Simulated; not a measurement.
# Zr2SN2: a relaxation, part 2 of 3

Aim: relax the cell and atoms of Zr2SN2.

DFT PBE, scalar-relativistic, plane waves, PAW.

**3. A loose first relaxation**

input.yaml reads:

```yaml
crystal:
  lattice:
    - [3.6110009816, 0.0, 0.0]
    - [-1.8055004908, 3.1272185832, 0.0]
    - [0.0, 0.0, 12.818]
  atoms:
    - { symbol: Zr, position: [0.3333333333, 0.6666666667, 0.8975] }
    - { symbol: Zr, position: [0.6666666667, 0.3333333333, 0.3975] }
    - { symbol: Zr, position: [0.3333333333, 0.6666666667, 0.6025] }
    - { symbol: Zr, position: [0.6666666667, 0.3333333333, 0.1025] }
    - { symbol: S, position: [0.0, 0.0, 0.25] }
    - { symbol: S, position: [0.0, 0.0, 0.75] }
    - { symbol: "N", position: [0.3333333333, 0.6666666667, 0.0809] }
    - { symbol: "N", position: [0.6666666667, 0.3333333333, 0.5809] }
    - { symbol: "N", position: [0.3333333333, 0.6666666667, 0.4191] }
    - { symbol: "N", position: [0.6666666667, 0.3333333333, 0.9191] }
basis:
  ecutwfc: 420
kpoints:
  mp_grid: { grid: [6, 6, 2] }
hamiltonian:
  xc: pbe
scf:
  occupations: { method: gaussian, width: 0.1 }
output:
  forces: true
  stress: true
  eigenvalues: true
relax:
  adjacent_minimum: "off"
  f_tol: 0.05
  max_steps: 80
  cell: { stress_tol: 0.5 }
```

On the command line:

```sh
> dft run input.yaml --threads 4 --pin off --max-ram 2560MiB --backend cpu --events-out ev --progress --plain --runs-dir out
```

The log of the run:

```text
Engine: dft, x86_64-unknown-linux-gnu
Pseudopotentials: kind: paw
Pseudopotential: Zr, paw, valence charge 12, recommended cutoff 420 eV (normal), Zr.paw
Pseudopotential: S, paw, valence charge 6, recommended cutoff 420 eV (normal), S.paw
Pseudopotential: N, paw, valence charge 5, recommended cutoff 420 eV (normal), N.paw
Functional definition: PBE
  parameter kappa = 0.804
  parameter beta = 0.06672455060314922
  exchange = pbe_x(kappa = kappa, mu = beta*pi^2/3)
  correlation = pbe_c(beta = beta)
Crystal: 10 atoms, lattice volume = 144.746 Å³
Basis set: ecut = 420 eV, 2803 PW (Γ), exchange–correlation on 50×50×180 points (8 copies of the dense FFT grid, shifted against one another)
Bands: 50, of which v1, the nominal top of the filled ones, is band 40 counted from 1 (39 counted from 0)
Symmetry: 24 space group operations
Space group: P63/mmc (ITA 194), of the structure as read, at distance tolerance 5.3e-5 Å
k-points: 14 of 72
Non-local potential: Zr, projectors of the file, l = 0: 3, l = 1: 2, l = 2: 2, l = 3: 2
Non-local potential: S, projectors of the file, l = 0: 2, l = 1: 2, l = 2: 2
Non-local potential: N, projectors of the file, l = 0: 2, l = 1: 2, l = 2: 1
PAW form: soft (Blöchl's): semilocal exchange-correlation on the pseudo side does not see the compensation charge
PAW one-centre angular grid: Zr, 590 points (default); XC on 64 Gauss nodes
PAW one-centre angular grid: S, 110 points (default); XC on 64 Gauss nodes
PAW one-centre angular grid: N, 110 points (default); XC on 64 Gauss nodes
Initial density: superposition of atomic densities (neutral atoms: chi_scale 0, normalization atom), corrected by the library's trained network
Initial wavefunctions: pseudopotential atomic-orbital guess
Functional: x = pbe(κ = 0.804, μ = 0.2195149727645171), c = pbe(β = 0.06672455060314922)
SCF iter   1: F=—  HF=-20091.807939 eV  |F-HF|=—  |Δ(HF+E_count)|=         —  Δρ=3.55e-3  dr2=1.67e-2  ethr=1.77e-3  ⟨swp⟩=5.8  Hψ=2752  notcnv=0
preconditioner: auto → Resta (q_TF=auto, 2.472 Å⁻¹)  ε∞=7.1  [insulator: Δε(μ)=0.440 eV  Ē_g=8.660 eV  σ=0.100 eV  W_gap=1.00  n_scr=40 (ndim 8)  ℏωp=21.4 eV  f_vac=0.000  D(μ)=0.00/eV (n_scr^D=0)  ε∞_Penn≈7.1]
SCF iter   2: F=—  HF=-20091.807583 eV  |F-HF|=—  |Δ(HF+E_count)|=   3.56e-4  Δρ=1.88e-3  dr2=3.15e-3  ethr=2.09e-5  ⟨swp⟩=2.0  Hψ=1357  notcnv=0  defer=1
SCF iter   3: F=—  HF=-20091.809090 eV  |F-HF|=—  |Δ(HF+E_count)|=   1.51e-3  Δρ=6.66e-4  dr2=5.99e-4  ethr=3.94e-6  ⟨swp⟩=2.0  Hψ=906  notcnv=0  defer=1
SCF iter   4: F=—  HF=-20091.809178 eV  |F-HF|=—  |Δ(HF+E_count)|=   8.78e-5  Δρ=2.01e-4  dr2=5.31e-5  ethr=7.49e-7  ⟨swp⟩=2.0  Hψ=990  notcnv=0  defer=1
SCF iter   5: F=—  HF=-20091.809027 eV  |F-HF|=—  |Δ(HF+E_count)|=   1.51e-4  Δρ=4.92e-5  dr2=3.65e-6  ethr=6.63e-8  ⟨swp⟩=2.0  Hψ=934  notcnv=0  defer=1
SCF iter   6: F=—  HF=-20091.809029 eV  |F-HF|=—  |Δ(HF+E_count)|=   1.68e-6  Δρ=9.28e-6  dr2=1.19e-7  ethr=4.56e-9  ⟨swp⟩=2.0  Hψ=946  notcnv=0  defer=1
SCF iter   7: F=-20091.809029 eV  HF=-20091.809029 eV  |F-HF|=6.18e-9  |Δ(HF+E_count)|=   1.51e-7  Δρ=2.14e-6  dr2=6.77e-9  ethr=1.25e-10  ⟨swp⟩=9.9  Hψ=2700  notcnv=0
SCF 1 converged in 7 iterations: F = -20091.809029 eV  dr2 = 6.77e-9
relax step   1: F+E_penalty+E_count = -20091.80902899 eV  Δ(F+E_penalty+E_count) = +0.000e0 eV  max|allowed force component| = 2.193e0 eV/Å  Δτ_max = 0.0000 Å  P = +2.866 GPa  Ω = 144.746 Å³  (7 SCF iters, dr2 threshold 1.00e-7 eV, accepted)
Crystal: 10 atoms, lattice volume = 146.616 Å³
Initial density: handed on by an earlier stage of this run
Initial wavefunctions: those handed on with the density
iter 1 solved again at ethr=1.77e-4 eV; its pass at ethr=3.10e-3 eV (dr2=1.42e-1 eV) is discarded
SCF iter   1: F=—  HF=-20092.338504 eV  |F-HF|=—  |Δ(HF+E_count)|=         —  Δρ=1.17e-2  dr2=1.41e-1  ethr=1.77e-4  ⟨swp⟩=1.1  Hψ=3529  notcnv=0
preconditioner: auto → Resta (q_TF=auto, 2.466 Å⁻¹)  ε∞=7.2  [insulator: Δε(μ)=0.770 eV  Ē_g=8.527 eV  σ=0.100 eV  W_gap=1.00  n_scr=40 (ndim 8)  ℏωp=21.2 eV  f_vac=0.000  D(μ)=0.00/eV (n_scr^D=0)  ε∞_Penn≈7.2]
SCF iter   2: F=—  HF=-20092.316734 eV  |F-HF|=—  |Δ(HF+E_count)|=   2.18e-2  Δρ=6.18e-3  dr2=3.57e-2  ethr=1.76e-4  ⟨swp⟩=2.4  Hψ=1154  notcnv=0
SCF iter   3: F=—  HF=-20092.312829 eV  |F-HF|=—  |Δ(HF+E_count)|=   3.91e-3  Δρ=2.11e-3  dr2=7.23e-3  ethr=4.47e-5  ⟨swp⟩=2.9  Hψ=1181  notcnv=0
SCF iter   4: F=—  HF=-20092.311721 eV  |F-HF|=—  |Δ(HF+E_count)|=   1.11e-3  Δρ=6.01e-4  dr2=4.88e-4  ethr=9.03e-6  ⟨swp⟩=2.0  Hψ=1035  notcnv=0
SCF iter   5: F=—  HF=-20092.311535 eV  |F-HF|=—  |Δ(HF+E_count)|=   1.86e-4  Δρ=1.40e-4  dr2=2.79e-5  ethr=6.10e-7  ⟨swp⟩=2.1  Hψ=914  notcnv=0
SCF iter   6: F=—  HF=-20092.311549 eV  |F-HF|=—  |Δ(HF+E_count)|=   1.40e-5  Δρ=2.72e-5  dr2=1.27e-6  ethr=3.48e-8  ⟨swp⟩=2.6  Hψ=1170  notcnv=0
SCF iter   7: F=-20092.311550 eV  HF=-20092.311550 eV  |F-HF|=5.51e-8  |Δ(HF+E_count)|=   1.17e-6  Δρ=6.33e-6  dr2=7.32e-8  ethr=1.25e-9  ⟨swp⟩=7.1  Hψ=2753  notcnv=0
SCF 2 converged in 7 iterations: F = -20092.311550 eV  dr2 = 7.32e-8
relax step   2: F+E_penalty+E_count = -20092.31154980 eV  Δ(F+E_penalty+E_count) = -5.025e-1 eV  max|allowed force component| = 1.628e0 eV/Å  Δτ_max = 0.1948 Å  P = -1.970 GPa  Ω = 146.616 Å³  energy of the carried Pulay correction = -3.190e-3 eV  (7 SCF iters, dr2 threshold 1.00e-6 eV, accepted)
Crystal: 10 atoms, lattice volume = 148.076 Å³
Basis set: ecut = 420 eV, 2851 PW (Γ), exchange–correlation on 50×50×180 points (8 copies of the dense FFT grid, shifted against one another)
iter 1 solved again at ethr=1.54e-4 eV; its pass at ethr=3.10e-3 eV (dr2=1.23e-1 eV) is discarded
SCF iter   1: F=—  HF=-20092.559193 eV  |F-HF|=—  |Δ(HF+E_count)|=         —  Δρ=9.63e-3  dr2=1.25e-1  ethr=1.54e-4  ⟨swp⟩=1.1  Hψ=3193  notcnv=0
preconditioner: auto → Resta (q_TF=auto, 2.462 Å⁻¹)  ε∞=7.0  [insulator: Δε(μ)=0.641 eV  Ē_g=8.620 eV  σ=0.100 eV  W_gap=1.00  n_scr=40 (ndim 8)  ℏωp=21.1 eV  f_vac=0.000  D(μ)=0.00/eV (n_scr^D=0)  ε∞_Penn≈7.0]
SCF iter   2: F=—  HF=-20092.537486 eV  |F-HF|=—  |Δ(HF+E_count)|=   2.17e-2  Δρ=4.17e-3  dr2=1.44e-2  ethr=1.54e-4  ⟨swp⟩=2.0  Hψ=1029  notcnv=0
SCF iter   3: F=—  HF=-20092.535617 eV  |F-HF|=—  |Δ(HF+E_count)|=   1.87e-3  Δρ=2.01e-3  dr2=3.71e-3  ethr=1.80e-5  ⟨swp⟩=2.1  Hψ=937  notcnv=0
SCF iter   4: F=—  HF=-20092.535490 eV  |F-HF|=—  |Δ(HF+E_count)|=   1.26e-4  Δρ=3.19e-4  dr2=2.20e-4  ethr=4.63e-6  ⟨swp⟩=2.0  Hψ=960  notcnv=0
SCF iter   5: F=—  HF=-20092.535555 eV  |F-HF|=—  |Δ(HF+E_count)|=   6.49e-5  Δρ=7.41e-5  dr2=2.02e-5  ethr=2.75e-7  ⟨swp⟩=2.1  Hψ=973  notcnv=0
SCF iter   6: F=-20092.535558 eV  HF=-20092.535558 eV  |F-HF|=1.13e-7  |Δ(HF+E_count)|=   2.93e-6  Δρ=1.83e-5  dr2=7.50e-7  ethr=1.25e-9  ⟨swp⟩=4.9  Hψ=3269  notcnv=0
SCF 3 converged in 6 iterations: F = -20092.535558 eV  dr2 = 7.50e-7
relax step   3: F+E_penalty+E_count = -20092.53555799 eV  Δ(F+E_penalty+E_count) = -2.240e-1 eV  max|allowed force component| = 1.556e-1 eV/Å  Δτ_max = 0.0747 Å  P = -0.869 GPa  Ω = 148.076 Å³  energy of the carried Pulay correction = -5.653e-3 eV  (6 SCF iters, dr2 threshold 1.00e-6 eV, accepted)
Crystal: 10 atoms, lattice volume = 146.606 Å³
iter 1 solved again at ethr=8.60e-6 eV; its pass at ethr=3.10e-3 eV (dr2=6.88e-3 eV) is discarded
SCF iter   1: F=—  HF=-20092.575374 eV  |F-HF|=—  |Δ(HF+E_count)|=         —  Δρ=2.35e-3  dr2=7.22e-3  ethr=8.60e-6  ⟨swp⟩=1.9  Hψ=3419  notcnv=0
preconditioner: auto → Resta (q_TF=auto, 2.466 Å⁻¹)  ε∞=7.1  [insulator: Δε(μ)=0.603 eV  Ē_g=8.608 eV  σ=0.100 eV  W_gap=1.00  n_scr=40 (ndim 8)  ℏωp=21.2 eV  f_vac=0.000  D(μ)=0.00/eV (n_scr^D=0)  ε∞_Penn≈7.1]
SCF iter   2: F=—  HF=-20092.574514 eV  |F-HF|=—  |Δ(HF+E_count)|=   8.60e-4  Δρ=1.31e-3  dr2=2.32e-3  ethr=8.60e-6  ⟨swp⟩=1.8  Hψ=815  notcnv=0
SCF iter   3: F=—  HF=-20092.574405 eV  |F-HF|=—  |Δ(HF+E_count)|=   1.09e-4  Δρ=6.06e-4  dr2=5.60e-4  ethr=2.89e-6  ⟨swp⟩=2.0  Hψ=925  notcnv=0
SCF iter   4: F=—  HF=-20092.574347 eV  |F-HF|=—  |Δ(HF+E_count)|=   5.84e-5  Δρ=1.55e-4  dr2=5.53e-5  ethr=7.00e-7  ⟨swp⟩=2.0  Hψ=1036  notcnv=0
SCF iter   5: F=—  HF=-20092.574351 eV  |F-HF|=—  |Δ(HF+E_count)|=   4.72e-6  Δρ=5.41e-5  dr2=5.12e-6  ethr=6.91e-8  ⟨swp⟩=2.0  Hψ=928  notcnv=0
SCF iter   6: F=-20092.574354 eV  HF=-20092.574354 eV  |F-HF|=1.02e-7  |Δ(HF+E_count)|=   2.35e-6  Δρ=9.20e-6  dr2=1.48e-7  ethr=1.25e-9  ⟨swp⟩=6.9  Hψ=2803  notcnv=0
SCF 4 converged in 6 iterations: F = -20092.574354 eV  dr2 = 1.48e-7
relax step   4: F+E_penalty+E_count = -20092.57435369 eV  Δ(F+E_penalty+E_count) = -3.880e-2 eV  max|allowed force component| = 1.622e-1 eV/Å  Δτ_max = 0.0185 Å  P = -0.085 GPa  Ω = 146.606 Å³  energy of the carried Pulay correction = -3.173e-3 eV  (6 SCF iters, dr2 threshold 1.00e-6 eV, accepted)
Crystal: 10 atoms, lattice volume = 146.497 Å³
iter 1 solved again at ethr=2.40e-6 eV; its pass at ethr=3.10e-3 eV (dr2=1.92e-3 eV) is discarded
SCF iter   1: F=—  HF=-20092.579410 eV  |F-HF|=—  |Δ(HF+E_count)|=         —  Δρ=9.94e-4  dr2=1.95e-3  ethr=2.40e-6  ⟨swp⟩=2.0  Hψ=2694  notcnv=0
preconditioner: auto → Resta (q_TF=auto, 2.467 Å⁻¹)  ε∞=7.1  [insulator: Δε(μ)=0.619 eV  Ē_g=8.632 eV  σ=0.100 eV  W_gap=1.00  n_scr=40 (ndim 8)  ℏωp=21.3 eV  f_vac=0.000  D(μ)=0.00/eV (n_scr^D=0)  ε∞_Penn≈7.1]
SCF iter   2: F=—  HF=-20092.578991 eV  |F-HF|=—  |Δ(HF+E_count)|=   4.20e-4  Δρ=4.75e-4  dr2=4.19e-4  ethr=2.40e-6  ⟨swp⟩=2.0  Hψ=905  notcnv=0
SCF iter   3: F=—  HF=-20092.578898 eV  |F-HF|=—  |Δ(HF+E_count)|=   9.23e-5  Δρ=2.31e-4  dr2=9.16e-5  ethr=5.24e-7  ⟨swp⟩=2.0  Hψ=1022  notcnv=0
SCF iter   4: F=—  HF=-20092.578879 eV  |F-HF|=—  |Δ(HF+E_count)|=   1.93e-5  Δρ=5.00e-5  dr2=2.09e-6  ethr=1.15e-7  ⟨swp⟩=2.0  Hψ=1036  notcnv=0
SCF iter   5: F=-20092.578879 eV  HF=-20092.578879 eV  |F-HF|=2.22e-8  |Δ(HF+E_count)|=   4.56e-7  Δρ=6.36e-6  dr2=7.76e-8  ethr=1.25e-9  ⟨swp⟩=6.1  Hψ=2614  notcnv=0
SCF 5 converged in 5 iterations: F = -20092.578879 eV  dr2 = 7.76e-8
relax step   5: F+E_penalty+E_count = -20092.57887943 eV  Δ(F+E_penalty+E_count) = -4.526e-3 eV  max|allowed force component| = 2.821e-2 eV/Å  Δτ_max = 0.0092 Å  P = +0.207 GPa  Ω = 146.497 Å³  energy of the carried Pulay correction = -2.988e-3 eV  (5 SCF iters, dr2 threshold 1.00e-6 eV, accepted)
Initial wavefunctions: pseudopotential atomic-orbital guess (no wavefunctions were taken with the density)
iter 1 solved again at ethr=6.51e-9 eV; its pass at ethr=3.10e-3 eV (dr2=5.21e-6 eV) is discarded
SCF iter   1: F=—  HF=-20092.581938 eV  |F-HF|=—  |Δ(HF+E_count)|=         —  Δρ=5.15e-5  dr2=6.55e-7  ethr=6.51e-9  ⟨swp⟩=4.0  Hψ=4927  notcnv=0
preconditioner: auto → Resta (q_TF=auto, 2.467 Å⁻¹)  ε∞=7.1  [insulator: Δε(μ)=0.611 eV  Ē_g=8.629 eV  σ=0.100 eV  W_gap=1.00  n_scr=40 (ndim 8)  ℏωp=21.3 eV  f_vac=0.000  D(μ)=0.00/eV (n_scr^D=0)  ε∞_Penn≈7.1]
SCF iter   2: F=—  HF=-20092.581963 eV  |F-HF|=—  |Δ(HF+E_count)|=   2.51e-5  Δρ=2.59e-5  dr2=1.85e-7  ethr=8.19e-10  ⟨swp⟩=2.0  Hψ=1205  notcnv=0
SCF iter   3: F=—  HF=-20092.581964 eV  |F-HF|=—  |Δ(HF+E_count)|=   6.56e-7  Δρ=1.00e-5  dr2=2.93e-8  ethr=2.32e-10  ⟨swp⟩=2.0  Hψ=935  notcnv=0
SCF iter   4: F=-20092.581964 eV  HF=-20092.581964 eV  |F-HF|=7.71e-10  |Δ(HF+E_count)|=   1.07e-7  Δρ=1.02e-6  dr2=2.17e-9  ethr=1.25e-11  ⟨swp⟩=6.1  Hψ=2394  notcnv=0
SCF 6 converged in 4 iterations: F = -20092.581964 eV  dr2 = 2.17e-9
relax step   6: F+E_penalty+E_count = -20092.58196415 eV  Δ(F+E_penalty+E_count) = -3.085e-3 eV  max|allowed force component| = 2.835e-2 eV/Å  Δτ_max = 0.0000 Å  P = +0.226 GPa  Ω = 146.497 Å³  stress off target by 3.41e-1 GPa  SCF on the basis re-selected at this cell (its energy is not comparable with the rows above)  (4 SCF iters)
basis re-selected at this cell: Δ(F+E_penalty+E_count) = -3.085e-3 eV, ΔP = +0.019 GPa vs the last step (what re-selecting the basis moved, of the pressure what is left beyond the Pulay correction that the steps carried, after the strain that the cell walked since its last selection, with what the two solves' SCF thresholds leave and, on support functions, any second-order correction that the steps lacked; it is no measure of the basis error at this ecutwfc). This SCF's stress stands 3.41e-1 GPa from its target on what of the cell is left free (relax.cell.stress_tol is 5.00e-1 GPa) and its largest allowed force component is 2.83e-2 eV/Å (relax.f_tol is 5.00e-2 eV/Å): within both
SCF converged after 4 iterations
Free energy (F): -20092.581964 eV
Harris-Foulkes:  -20092.581964 eV  (|F-HF|=7.71e-10)
Internal energy: -20092.581964 eV  (E = F + TS)
E sigma→0 (E₀):  -20092.581964 eV
Entropy (-TS):   -0.000000 eV (-0.000 meV/atom)
Fermi energy:    12.631357 eV
--- Per-component energies (eV) ---
  E_band       = -323.521126
  E_kinetic    = 2077.715768
  E_local      = -3828.247642  (includes V_loc(G=0)·N_el)
  E_nonlocal   = 548.001056
  E_hartree    = 1268.044725
  E_xc         = -1089.550392
  E_vxc        = -1255.056760  (∫ρ·V_xc dr)
  E_paw        = -13521.468990  (= ΣΔE_a)
  E_vpaw       = -402.023687  (= ΣTr[D̂ρ^β])
  E_aug_tail   = 0.000496  (compensation charges beyond the density's cutoff)
  E_ewald      = -5547.076985
  E_smearing   = -0.000000  (= −TS)
  E_closure    = 0.000000  (closes the sum)
  Σ components = -20092.581964   (vs F -20092.581964, Δ=0.00e0)
--- Forces (eV/Å), atoms counted from 1 ---
  atom   1  Zr    -0.00000000    -0.00000000     0.02550074
  atom   2  Zr     0.00000000     0.00000000     0.02550074
  atom   3  Zr    -0.00000000    -0.00000000    -0.02550074
  atom   4  Zr    -0.00000000     0.00000000    -0.02550074
  atom   5  S      0.00000000     0.00000000    -0.00000000
  atom   6  S     -0.00000000    -0.00000000     0.00000000
  atom   7  N      0.00000000    -0.00000000    -0.02834589
  atom   8  N      0.00000000     0.00000000    -0.02834589
  atom   9  N     -0.00000000    -0.00000000     0.02834589
  atom  10  N     -0.00000000     0.00000000     0.02834589
  max |Σ_I F_I| component: 1.99e-16 eV/Å
--- Stress (GPa, compression-positive) ---
        0.341036       0.000000       0.000000
       -0.000000       0.341036      -0.000000
        0.000000      -0.000000      -0.003920
  P = ⅓ Tr σ = 0.2261 GPa (2.261 kbar)
--- Band table (eV; the first three rows and the last of 14) ---
  k-point 0: bands = ["-36.5783", "-36.5755", "-36.5289", "-36.5260", "-14.9327", "-14.8730", "-14.5447", "-14.5447", "-14.5400", "-14.5400", "-14.5123", "-14.4687", "-14.4687", "-14.4639", "-14.4639", "-14.4461", "-2.1708", "-1.7800", "-1.4761", "-1.1753", "-0.1329", "0.0675", "7.6033", "7.6750", "7.6750", "7.8853", "7.8853", "8.1323", "8.1608", "8.2252", "8.2252", "8.4330", "8.4330", "9.8716", "11.0948", "11.2792", "11.2792", "11.5206", "11.5206", "12.3315", "14.1245", "14.1245", "14.3642", "14.6079", "14.6230", "14.6230", "15.3350", "15.3350", "15.3466", "15.3466"]
  k-point 1: bands = ["-36.5770", "-36.5770", "-36.5274", "-36.5274", "-14.9052", "-14.9052", "-14.5424", "-14.5424", "-14.5424", "-14.5424", "-14.4769", "-14.4769", "-14.4662", "-14.4662", "-14.4662", "-14.4662", "-2.0244", "-2.0244", "-1.2757", "-1.2757", "-0.0344", "-0.0344", "7.6995", "7.6995", "7.7606", "7.7606", "7.7606", "7.7606", "8.3485", "8.3485", "8.3485", "8.3485", "9.0625", "9.0625", "11.3960", "11.3960", "11.3960", "11.3960", "11.8124", "11.8124", "14.3270", "14.3270", "14.3270", "14.3270", "14.4662", "14.4662", "15.4114", "15.4114", "15.4114", "15.4114"]
  k-point 2: bands = ["-36.5688", "-36.5660", "-36.5252", "-36.5224", "-14.9180", "-14.8674", "-14.6762", "-14.6594", "-14.5706", "-14.5657", "-14.5509", "-14.5367", "-14.4898", "-14.4843", "-14.4793", "-14.4377", "-1.8590", "-1.5525", "-1.2076", "-1.0072", "-0.1515", "0.0504", "7.0757", "7.4890", "7.7567", "7.9112", "8.0264", "8.0916", "8.1404", "8.3484", "8.6454", "8.8912", "9.2828", "9.5999", "10.3080", "10.3355", "10.7648", "11.2149", "11.4865", "11.7017", "14.3638", "14.5382", "14.6479", "14.7238", "14.8940", "15.2707", "15.3847", "15.4393", "15.7824", "16.1315"]
  k-point 13: bands = ["-36.5238", "-36.5238", "-36.5212", "-36.5212", "-14.9302", "-14.9302", "-14.9243", "-14.9243", "-14.7800", "-14.7800", "-14.6460", "-14.6460", "-14.5563", "-14.5563", "-14.5192", "-14.5192", "-0.6848", "-0.6848", "-0.6833", "-0.6833", "0.2317", "0.2317", "7.3738", "7.3738", "7.8236", "7.8236", "8.0958", "8.0958", "8.5400", "8.5400", "9.3010", "9.3010", "9.3502", "9.3502", "9.6697", "9.6697", "10.5725", "10.5725", "11.2342", "11.2342", "13.1942", "13.1942", "14.4600", "14.4600", "15.3523", "15.3523", "16.0331", "16.0331", "16.9039", "16.9039"]
--- Relaxed structure (5 steps of the walk, 5 accepted, 1 SCFs on fresh bases) ---
  F+E_penalty+E_count = -20092.58196415 eV   max|allowed force component| = 2.835e-2 eV/Å   (the final SCF, on the basis selected at the relaxed cell)
  cell:  # Å, volume = 146.4969 Å³
    - [3.6236157698067393, 3.532114609776934e-34, 6.622714893331752e-34]
    - [-1.8118078849033696, 3.1381433102065412, 4.950965102845977e-19]
    - [3.604668213417647e-33, 2.0293263486489748e-18, 12.882892462884953]
  atoms:
    - { symbol: Zr, position: [0.33333333333333326, 0.6666666666666665, 0.8976647764000687] }
    - { symbol: Zr, position: [0.6666666666666665, 0.33333333333333326, 0.39766477640006886] }
    - { symbol: Zr, position: [0.33333333333333326, 0.6666666666666665, 0.6023352235999314] }
    - { symbol: Zr, position: [0.6666666666666665, 0.33333333333333326, 0.1023352235999313] }
    - { symbol: S, position: [1.0652800004891898e-32, -8.425943506694157e-34, 0.25000000000000006] }
    - { symbol: S, position: [-1.073705943995884e-32, 1.4444474582904269e-33, 0.7500000000000001] }
    - { symbol: N, position: [0.33333333333333326, 0.6666666666666665, 0.06817203331945416] }
    - { symbol: N, position: [0.6666666666666665, 0.33333333333333326, 0.5681720333194542] }
    - { symbol: N, position: [0.33333333333333326, 0.6666666666666665, 0.43182796668054585] }
    - { symbol: N, position: [0.6666666666666665, 0.33333333333333326, 0.931827966680546] }
```

It took 12 s on 4 threads of Intel Xeon at 2.30GHz, shared host; peak memory 0.64 GiB.

The steps of the relaxation:

```csv
step,energy from step 1 (eV/cell),largest force component (eV/Å),pressure (GPa),volume (Å³)
1,0.0000,2.1932,2.87,144.75
2,-0.5025,1.6278,-1.97,146.62
3,-0.7265,0.1556,-0.87,148.08
4,-0.7653,0.1622,-0.08,146.61
5,-0.7699,0.0282,0.21,146.50
6,-0.7729,0.0283,0.23,146.50
```

Step 1 is the start. Step 6 repeats the geometry before it on a plane-wave basis chosen anew for that cell, so its energy need not be comparable with the rows above.

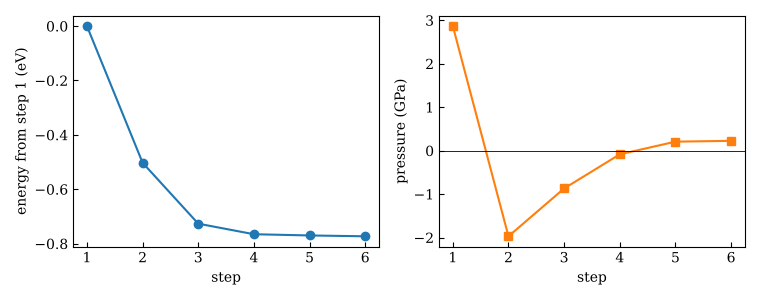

Energy and pressure along the relaxation.

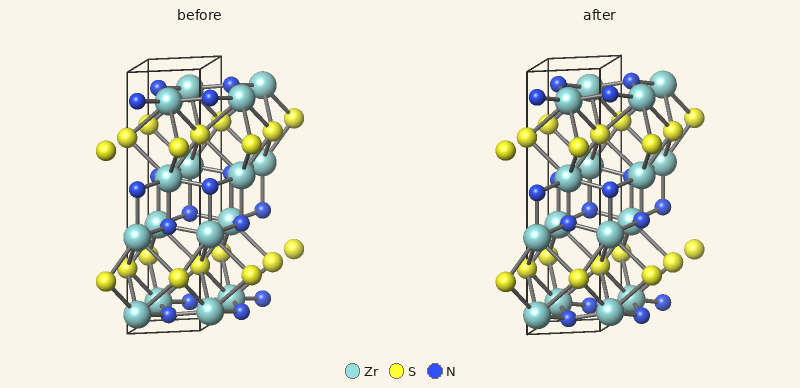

The structure before (left) and after (right) the relaxation, drawn at the same scale.

|  | before | after | change |
| --- | --- | --- | --- |
| a (Å) | 3.611 | 3.624 | +0.3 % |
| b (Å) | 3.611 | 3.624 | +0.3 % |
| c (Å) | 12.818 | 12.883 | +0.5 % |
| volume (Å³/atom) | 14.47 | 14.65 | +1.2 % |
| shortest distance (Å) | 2.103 | 2.138 | +1.7 % |
| space group (0.01 Å) | P6_3/mmc | P6_3/mmc | same |

Forces and stress were held to the start's 24 operations: a distortion of lower symmetry was not tested.

[end of part 2 of 3]
